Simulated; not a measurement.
Single-point calculation of W3S8 (part 2 of 2)

The same run, continued: W3S8 (slab, 11 atoms in the cell); DFT PBE+D3(BJ), scalar-relativistic, plane waves, PAW, spin-polarised; cutoff 420 eV, 12×12×1 k-mesh, Gaussian smearing of 0.05 eV, collinear spins. The structure derives from a Materials Project entry. It belongs to a series of runs on one base structure; here: W vacancy.

Geometry of the input (Å; fractional positions):
```
6.3187  0.0000  0.0000
-3.1593  5.4721  0.0000
0.0000  0.0000  20.1521
S  0.3338  0.1662  0.4226
S  0.3338  0.6675  0.4226
S  0.8325  0.1662  0.4226
S  0.8333  0.6667  0.4239
W  0.1772  0.8386  0.5000
W  0.6614  0.3228  0.5000
W  0.6614  0.8386  0.5000
S  0.3338  0.1662  0.5774
S  0.3338  0.6675  0.5774
S  0.8325  0.1662  0.5774
S  0.8333  0.6667  0.5761
```

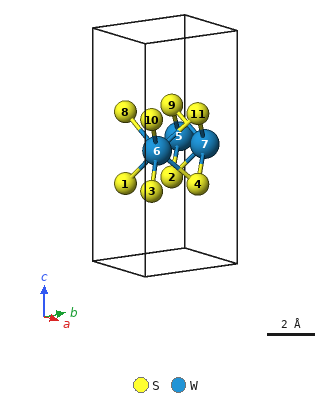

Figure 1. The structure as given in the input (ball-and-stick view of the cell of the calculation, with the vacuum cut short, seen slightly off an axis; atoms are numbered from 1 in the order of the input). An atom can appear more than once, as a periodic image.

Log, continued
```
SCF iter   1: F=—  HF=-38377.608518 eV  |F-HF|=—  |Δ(HF+E_count)|=         —  Δρ=4.47e-4 (↑3.70e-4 ↓4.47e-4)  dr2=2.87e-4  dr2_m=1.05e-3  M=1.225 μB ∫|m|=1.232 μB  β_m=1.20  ethr=1.46e-6  p=-0.000 e·Å  D=-6.76e-7 V/Å  ΔV_dip=0.00 eV  dr2_dipole=1.52e-12  V_vac-E_F(+/−)=5.43/5.43 eV  ⟨swp⟩=3.7  Hψ=16483  notcnv=0
efield: sawtooth ramp at fractional position 0.9800 (handed on by an earlier solve), width 0.0400; the density the first Hamiltonian is built on has a dipole p = -0.000 e·Å; the dipole correction subtracts the counter field D = -6.76e-7 V/Å, which shifts the + side's vacuum level by +0.00 eV against the − side's; the planar-averaged density in the ramp window peaks in size at 1.3e-6 e/Å³
preconditioner: auto → LDOS  [metal: Δε(μ)=0.001 eV  Ē_g=7.885 eV  σ=0.050 eV  W_gap=0.02  n_scr=78 (ndim 8)  ℏωp=11.4 eV  f_vac=0.661  D(μ)=11.09/eV (n_scr^D=64)]
spin=Collinear: LDOS preconditioning applied to the charge; magnetization (m = ρ↑ − ρ↓) channel mixes plain (no charge-response kernel on spin).
SCF iter   2: F=—  HF=-38377.611067 eV  |F-HF|=—  |Δ(HF+E_count)|=   2.55e-3  Δρ=3.67e-4 (↑2.52e-4 ↓3.67e-4)  dr2=9.44e-4  dr2_m=5.48e-4  M=1.105 μB ∫|m|=1.111 μB  β_m=0.65  ethr=3.19e-7  p=-0.000 e·Å  D=-6.94e-7 V/Å  ΔV_dip=0.00 eV  dr2_dipole=2.53e-12  V_vac-E_F(+/−)=5.43/5.43 eV  ⟨swp⟩=2.7  Hψ=3766  notcnv=0
density mixer auto → msr1: a metal under ldos (density of states about μ 0.97 of a free-electron gas's, 78 screened modes)
SCF iter   3: F=—  HF=-38377.611245 eV  |F-HF|=—  |Δ(HF+E_count)|=   1.78e-4  Δρ=3.03e-4 (↑2.22e-4 ↓3.03e-4)  dr2=4.54e-4  dr2_m=4.09e-4  M=1.086 μB ∫|m|=1.092 μB  β_m=0.82  ethr=3.19e-7  p=-0.000 e·Å  D=-7.46e-7 V/Å  ΔV_dip=0.00 eV  dr2_dipole=4.96e-13  V_vac-E_F(+/−)=5.43/5.43 eV  ⟨swp⟩=2.1  Hψ=3341  notcnv=0
SCF iter   4: F=—  HF=-38377.612806 eV  |F-HF|=—  |Δ(HF+E_count)|=   1.56e-3  Δρ=7.45e-5 (↑7.45e-5 ↓4.54e-5)  dr2=4.64e-5  dr2_m=1.75e-5  M=0.907 μB ∫|m|=0.912 μB  β_m=0.84  ethr=3.19e-7  p=-0.000 e·Å  D=-7.80e-7 V/Å  ΔV_dip=0.00 eV  dr2_dipole=6.01e-12  V_vac-E_F(+/−)=5.43/5.43 eV  ⟨swp⟩=3.1  Hψ=4548  notcnv=0
SCF iter   5: F=—  HF=-38377.612784 eV  |F-HF|=—  |Δ(HF+E_count)|=   2.17e-5  Δρ=3.72e-5 (↑3.27e-5 ↓3.72e-5)  dr2=5.60e-5  dr2_m=2.55e-6  M=0.859 μB ∫|m|=0.863 μB  β_m=0.92  ethr=5.15e-8  p=-0.000 e·Å  D=-7.92e-7 V/Å  ΔV_dip=0.00 eV  dr2_dipole=4.66e-12  V_vac-E_F(+/−)=5.43/5.43 eV  ⟨swp⟩=3.2  Hψ=4757  notcnv=0
SCF iter   6: F=—  HF=-38377.612789 eV  |F-HF|=—  |Δ(HF+E_count)|=   4.59e-6  Δρ=2.83e-5 (↑1.74e-5 ↓2.83e-5)  dr2=1.94e-5  dr2_m=1.56e-6  M=0.847 μB ∫|m|=0.852 μB  β_m=0.96  ethr=5.15e-8  p=-0.000 e·Å  D=-7.43e-7 V/Å  ΔV_dip=0.00 eV  dr2_dipole=2.06e-12  V_vac-E_F(+/−)=5.43/5.43 eV  ⟨swp⟩=2.3  Hψ=3152  notcnv=0
SCF iter   7: F=—  HF=-38377.612795 eV  |F-HF|=—  |Δ(HF+E_count)|=   6.16e-6  Δρ=1.66e-5 (↑1.66e-5 ↓6.59e-6)  dr2=3.57e-6  dr2_m=6.86e-7  M=0.833 μB ∫|m|=0.837 μB  β_m=0.98  ethr=2.15e-8  p=-0.000 e·Å  D=-7.14e-7 V/Å  ΔV_dip=0.00 eV  dr2_dipole=7.55e-14  V_vac-E_F(+/−)=5.43/5.43 eV  ⟨swp⟩=2.0  Hψ=3380  notcnv=0
SCF iter   8: F=—  HF=-38377.612796 eV  |F-HF|=—  |Δ(HF+E_count)|=   1.17e-6  Δρ=1.15e-5 (↑1.15e-5 ↓5.34e-6)  dr2=2.14e-6  dr2_m=2.85e-7  M=0.832 μB ∫|m|=0.836 μB  β_m=0.99  ethr=3.96e-9  p=-0.000 e·Å  D=-7.04e-7 V/Å  ΔV_dip=0.00 eV  dr2_dipole=1.54e-14  V_vac-E_F(+/−)=5.43/5.43 eV  ⟨swp⟩=2.1  Hψ=3429  notcnv=0
SCF iter   9: F=—  HF=-38377.612797 eV  |F-HF|=—  |Δ(HF+E_count)|=   6.40e-7  Δρ=5.14e-6 (↑5.14e-6 ↓3.54e-6)  dr2=6.74e-7  dr2_m=5.30e-8  M=0.830 μB ∫|m|=0.834 μB  β_m=0.85  ethr=2.37e-9  p=-0.000 e·Å  D=-7.04e-7 V/Å  ΔV_dip=0.00 eV  dr2_dipole=6.36e-14  V_vac-E_F(+/−)=5.43/5.43 eV  ⟨swp⟩=2.5  Hψ=4000  notcnv=0
SCF iter  10: F=—  HF=-38377.612797 eV  |F-HF|=—  |Δ(HF+E_count)|=   7.22e-8  Δρ=1.42e-6 (↑1.42e-6 ↓1.31e-6)  dr2=3.18e-8  dr2_m=7.39e-9  M=0.828 μB ∫|m|=0.832 μB  β_m=0.78  ethr=1.11e-10  p=-0.000 e·Å  D=-7.11e-7 V/Å  ΔV_dip=0.00 eV  dr2_dipole=2.49e-16  V_vac-E_F(+/−)=5.43/5.43 eV  ⟨swp⟩=15.8  Hψ=21125  notcnv=0
SCF iter  11: F=—  HF=-38377.612797 eV  |F-HF|=—  |Δ(HF+E_count)|=   4.97e-8  Δρ=4.44e-7 (↑4.44e-7 ↓3.57e-7)  dr2=4.96e-9  dr2_m=6.18e-10  M=0.827 μB ∫|m|=0.831 μB  β_m=0.88  ethr=3.54e-11  p=-0.000 e·Å  D=-6.96e-7 V/Å  ΔV_dip=0.00 eV  dr2_dipole=1.61e-14  V_vac-E_F(+/−)=5.43/5.43 eV  ⟨swp⟩=14.2  Hψ=17836  notcnv=0
SCF iter  12: F=-38377.612797 eV  HF=-38377.612797 eV  |F-HF|=3.93e-10  |Δ(HF+E_count)|=   4.36e-9  Δρ=7.83e-8 (↑5.82e-8 ↓7.83e-8)  dr2=8.71e-11  dr2_m=1.78e-11  M=0.827 μB ∫|m|=0.831 μB  ethr=5.51e-12  p=-0.000 e·Å  D=-7.00e-7 V/Å  ΔV_dip=0.00 eV  dr2_dipole=5.49e-16  V_vac-E_F(+/−)=5.43/5.43 eV  ⟨swp⟩=12.0  Hψ=15705  notcnv=0
SCF 1 converged in 12 iterations: F = -38377.612797 eV  dr2 = 8.71e-11
  greatest PAW one-centre occupation: 1.000 electrons in one spin orbital (limit 2), on the W atom at site 6 (counted from 0), in its partial waves of l = 0
WARN: The output density's exchange-correlation potential varies sharply where the density is thin. Do not read a vacuum level from v_tot or v_xc, or from such a field of the output density. On a cell that repeats whose density bears no net charge and no dipole along the vacuum's axis use v_es (v_loc + v_h of the components); under efield.dipole_correction with no amplitude use v_es + v_field, which holds any external_charges[].barrier, or the levels of the report's work_function block, which leave it out; under a non-zero efield.amplitude the vacuum is tilted and has no level; on a cell that repeats and bears such a dipole with no correction it is tilted too, and efield.dipole_correction with no amplitude gives each side of its ramp a level where efield: is served; in a cell that repeats whose density bears a net charge (total_charge, or a fill off its count) it is curved and has none; of a slab under crystal.periodic whose density bears no net charge use v_es, which has a level on each side, short of where the two are joined; of another it falls or rises all the way out and has none; of a slab beside external_charges read slab_vacuum_level instead, which it has where they leave it neutral. The grid or the basis barely resolves most such structure, and the values can differ between equally converged runs; as a rule a tighter scf.convergence.dr2_threshold does not remove it. Where the density itself ripples (under the LDA too) a higher basis.ecutwfc lessens it. The files hold the spikes' plane waves up to the density's cutoff. Files: v_tot_of_output_density and the like, and their columns of v_z.tsv (output.write_potential); v_xc_of_output_density and the like, and their columns of v_comp_z.tsv (output.write_potential_components). Measured: with its Gaussian average of σ = 0.25 Å subtracted twice, the exchange-correlation potential is over 0.1 eV at 220 of the grid points where the equally averaged density (valence and model cores) is under 1e-3 e/Å³, and 0.249 eV at the most among them, at an averaged density of 1.2e-9 e/Å³. See output.write_potential in the manual, Limitations
SCF converged after 12 iterations
Magnetization: 0.8266 μB (45.4133 up, 44.5867 down)
Absolute magnetization: 0.8295 μB (∫|ρ↑−ρ↓|, with the PAW one-centre terms)
Spin contamination: 0.0024 ħ² per cell (⟨S²⟩ above its minimum at these occupations)
Per-site moments (μB) at R_I (Å): [(0.07130279882894733, 0.9801479949552561), (0.07130279882894741, 0.980147994955256), (0.07130279882894731, 0.9801479949552561), (0.007011105730581779, 1.0013093256230825), (0.03464052149678277, 0.9801479949552561), (0.034640521496782706, 0.9801479949552561), (0.03464052149678282, 0.980147994955256), (0.07130590974567043, 0.9801493965113314), (0.07130590974567029, 0.9801493965113314), (0.07130590974567035, 0.9801493965113316), (0.007011007836113002, 1.0013102297656438)]
Free energy (F): -38377.612797 eV
Harris-Foulkes:  -38377.612797 eV  (|F-HF|=3.93e-10)
Internal energy: -38377.597929 eV  (E = F + TS)
E sigma→0 (E₀):  -38377.605363 eV
Entropy (-TS):   -0.014868 eV (-1.352 meV/atom)
Fermi energy:    -0.901460 eV
Dipole field:    D = -0.000001 V/Å  (p = -0.000003 e·Å, saw-weighted, corrected)
Work function:   Φ+ = 5.4291 eV   Φ− = 5.4291 eV
Levels:          The Fermi level and band energies are counted from a zero that moves with the ramp; work functions are not
--- Per-component energies (eV) ---
  E_band       = -1609.197514
  E_kinetic    = 2202.745360
  E_local      = -48150.258382  (includes V_loc(G=0)·N_el)
  E_nonlocal   = 229.970979
  E_hartree    = 22967.144225
  E_xc         = -1574.660271
  E_vxc        = -1411.623333  (∫ρ·V_xc dr)
  E_paw        = -30489.278414  (= ΣΔE_a)
  E_vpaw       = -414.320952  (= ΣTr[D̂ρ^β])
  E_aug_tail   = -0.000182  (compensation charges beyond the density's cutoff)
  E_efield     = 0.000000  (sawtooth field / dipole correction)
  E_vefield    = -0.000000  (∫n·V_field dr)
  E_ewald      = 16439.735681
  E_disp       = -2.996926  (pairwise vdW)
  E_smearing   = -0.014868  (= −TS)
  E_closure    = -0.000000  (closes the sum)
  Σ components = -38377.612797   (vs F -38377.612797, Δ=0.00e0)
--- Forces (eV/Å), atoms counted from 1 ---
  atom   1  S      0.03483522    -0.02011212     0.03193448
  atom   2  S     -0.00000000     0.04022425     0.03193448
  atom   3  S     -0.03483522    -0.02011212     0.03193448
  atom   4  S     -0.00000000    -0.00000000    -0.04922209
  atom   5  W      0.06282347     0.03627115     0.00003957
  atom   6  W      0.00000000    -0.07254229     0.00003957
  atom   7  W     -0.06282347     0.03627115     0.00003957
  atom   8  S      0.03482104    -0.02010394    -0.03195593
  atom   9  S     -0.00000000     0.04020787    -0.03195593
  atom  10  S     -0.03482104    -0.02010394    -0.03195593
  atom  11  S     -0.00000000    -0.00000000     0.04916776
  max |Σ_I F_I| component: 1.45e-8 eV/Å
--- Band table (eV; the first three rows and the last of 38) ---
  k-point 0 ↑: bands = ["-75.6117", "-75.5964", "-75.5964", "-40.0699", "-40.0012", "-40.0012", "-39.8575", "-39.8392", "-39.8057", "-39.8057", "-39.7396", "-39.7396", "-15.8211", "-14.3205", "-13.8573", "-13.6723", "-13.4643", "-13.4643", "-13.1276", "-13.1276", "-7.5923", "-7.5923", "-7.4431", "-6.6763", "-6.2786", "-6.2786", "-6.1310", "-5.3481", "-5.3481", "-5.2113", "-4.7558", "-4.0202", "-4.0202", "-3.4608", "-3.4608", "-3.3525", "-3.3466", "-3.3466", "-3.0316", "-2.1082", "-2.0378", "-2.0325", "-2.0325", "-1.4799", "-1.4799", "-0.6249", "-0.6249", "-0.0405", "1.2812", "1.8200", "1.8200", "1.9502", "1.9502", "2.0138", "2.0138", "2.5506", "3.3942"]
  k-point 1 ↑: bands = ["-75.6115", "-75.5966", "-75.5964", "-40.0658", "-40.0006", "-39.9988", "-39.8568", "-39.8408", "-39.8064", "-39.8057", "-39.7446", "-39.7406", "-15.7954", "-14.3104", "-13.8816", "-13.6737", "-13.4881", "-13.4687", "-13.1435", "-13.1260", "-7.5544", "-7.5493", "-7.3895", "-6.6427", "-6.3061", "-6.2892", "-6.0402", "-5.3509", "-5.3371", "-5.2090", "-4.7537", "-4.0826", "-4.0013", "-3.5269", "-3.4698", "-3.4493", "-3.3558", "-3.2667", "-2.9665", "-2.2984", "-2.2871", "-2.0660", "-2.0123", "-1.3627", "-1.3391", "-0.7179", "-0.6518", "-0.0670", "1.2589", "1.7438", "1.7832", "1.9194", "1.9456", "1.9699", "2.0618", "2.5815", "3.3535"]
  k-point 2 ↑: bands = ["-75.6110", "-75.5972", "-75.5964", "-40.0546", "-39.9981", "-39.9916", "-39.8547", "-39.8457", "-39.8085", "-39.8057", "-39.7591", "-39.7431", "-15.7197", "-14.2810", "-13.9641", "-13.6787", "-13.5411", "-13.4808", "-13.1873", "-13.1217", "-7.4479", "-7.4258", "-7.2354", "-6.5457", "-6.3207", "-6.3177", "-5.8445", "-5.3635", "-5.3055", "-5.2043", "-4.7451", "-4.2394", "-3.9632", "-3.7111", "-3.5363", "-3.5030", "-3.3683", "-3.2040", "-2.8269", "-2.7106", "-2.6622", "-2.1071", "-2.1048", "-1.1878", "-1.1105", "-0.9721", "-0.7239", "-0.1392", "1.1928", "1.5626", "1.6974", "1.8368", "1.8739", "1.9282", "2.1890", "2.6112", "3.1361"]
  k-point 18 ↓: bands = ["-75.5852", "-75.5789", "-75.5744", "-39.9434", "-39.9385", "-39.9339", "-39.8287", "-39.8180", "-39.8137", "-39.7978", "-39.7798", "-39.7454", "-15.0346", "-14.5203", "-14.0732", "-13.9846", "-13.5690", "-13.4370", "-13.1894", "-12.9546", "-6.7303", "-6.5803", "-6.5632", "-5.9113", "-5.8972", "-5.8281", "-5.4403", "-5.3880", "-5.2634", "-4.9816", "-4.9064", "-4.6958", "-4.6629", "-4.5502", "-4.1619", "-3.9202", "-3.3232", "-3.2811", "-3.0824", "-2.8019", "-2.5803", "-2.2337", "-2.2032", "-1.9057", "-1.1267", "-0.8252", "-0.5224", "-0.1798", "0.6099", "0.8911", "1.2975", "1.3851", "1.7633", "1.9351", "2.0177", "2.3637", "3.2273"]
--- Löwdin populations: 11 sites ---
  site symbol       q [e]    m [muB]
     0      S      6.1338     0.1057
     1      S      6.1338     0.1057
     2      S      6.1338     0.1057
     3      S      6.1107     0.0061
     4      W     13.3978     0.0556
     5      W     13.3978     0.0556
     6      W     13.3978     0.0556
     7      S      6.1339     0.1057
     8      S      6.1339     0.1057
     9      S      6.1339     0.1057
    10      S      6.1107     0.0061
  spilling = 0.008688 (of n_electrons = 90.000000)
--- Band densities, each state counted as filled ---
  window                                       electrons  max residual (eV)  cut levels
  e_range: [-2, -1]                  4.159722 + 4.187500             7.0e-9           0
  e_range: [-1, -0.5]                0.347222 + 0.402778             6.1e-9           0
  e_range: [-0.5, -0.25]             0.513889 + 0.250000             6.7e-9           0
  e_range: [-0.25, 0]                1.118056 + 0.638889             1.0e-8           0
  e_range: [0, 0.25]                 1.416667 + 1.555556             3.3e-6           0
  e_range: [0.25, 0.5]               0.548611 + 0.986111             3.1e-6           0
  e_range: [0.5, 1]                  0.645833 + 0.937500             3.5e-6           0
  e_range: [1, 1.5]                  0.013889 + 0.000000             1.4e-6           0
```

File band_densities.tsv
```
# window	n_electrons_up	n_electrons_dn	max_residual_ev	n_cut_levels
# fermi_ev = -0.901460
# range_zeros_ev = -0.901460 -0.901460
# range_zeros_ev: from where a range's energies are measured, in spin up and in spin down where the run solves two channels
e_range_-2_-1	4.159722	4.187500	6.993e-9	0
e_range_-1_-0.5	0.347222	0.402778	6.142e-9	0
e_range_-0.5_-0.25	0.513889	0.250000	6.666e-9	0
e_range_-0.25_0	1.118056	0.638889	1.030e-8	0
e_range_0_0.25	1.416667	1.555556	3.281e-6	0
e_range_0.25_0.5	0.548611	0.986111	3.080e-6	0
e_range_0.5_1	0.645833	0.937500	3.513e-6	0
e_range_1_1.5	0.013889	0.000000	1.438e-6	0
```

File populations.tsv
```
# site	symbol	l	j	q_up	q_dn
# orbitals = lowdin
# n_electrons = 90.000000
# spilling = 0.008688
0	S	0_3S	-	0.917625	0.915944
0	S	1_3P	-	2.202147	2.098134
1	S	0_3S	-	0.917625	0.915944
1	S	1_3P	-	2.202147	2.098134
2	S	0_3S	-	0.917625	0.915944
2	S	1_3P	-	2.202147	2.098134
3	S	0_3S	-	0.892732	0.892848
3	S	1_3P	-	2.165708	2.159463
4	W	0_5S	-	0.988591	0.988566
4	W	0_6S	-	0.307648	0.306724
4	W	1_5P	-	2.997204	2.997012
4	W	2_5D	-	2.433251	2.378822
5	W	0_5S	-	0.988591	0.988566
5	W	0_6S	-	0.307648	0.306724
5	W	1_5P	-	2.997204	2.997012
5	W	2_5D	-	2.433251	2.378822
6	W	0_5S	-	0.988591	0.988566
6	W	0_6S	-	0.307648	0.306724
6	W	1_5P	-	2.997204	2.997012
6	W	2_5D	-	2.433251	2.378822
7	S	0_3S	-	0.917626	0.915944
7	S	1_3P	-	2.202149	2.098132
8	S	0_3S	-	0.917626	0.915944
8	S	1_3P	-	2.202149	2.098132
9	S	0_3S	-	0.917626	0.915944
9	S	1_3P	-	2.202149	2.098132
10	S	0_3S	-	0.892732	0.892848
10	S	1_3P	-	2.165707	2.159462
```

Summary

```json
{"quantity": "outcome", "value": "converged"}
{"quantity": "electrons treated", "value": "90"}
{"quantity": "free energy", "value": "−38377.6128 eV"}
{"quantity": "work function, top face", "value": "5.43 eV"}
{"quantity": "work function, bottom face", "value": "5.43 eV"}
{"quantity": "Fermi energy", "value": "−0.901 eV"}
{"quantity": "gap on the k-point mesh", "value": "none (metallic)"}
{"quantity": "net moment of the cell", "value": "0.83 μB"}
{"quantity": "integrated absolute moment", "value": "0.83 μB"}
{"quantity": "work function (upper face)", "value": "5.43 eV"}
{"quantity": "largest force (length of the vector)", "value": "0.073 eV/Å"}
{"quantity": "hardware", "value": "4 threads of Arm Neoverse V2, 24 GiB of memory available, shared host"}
{"quantity": "wall time", "value": "80 s (CPU time 5.2 min)"}
{"quantity": "peak memory", "value": "2 GiB"}
```

Notes

Warnings of the run: no lower state was ruled out; the exchange-correlation potential is rough where the density is thin. Spin–orbit coupling is left out, which matters for W.
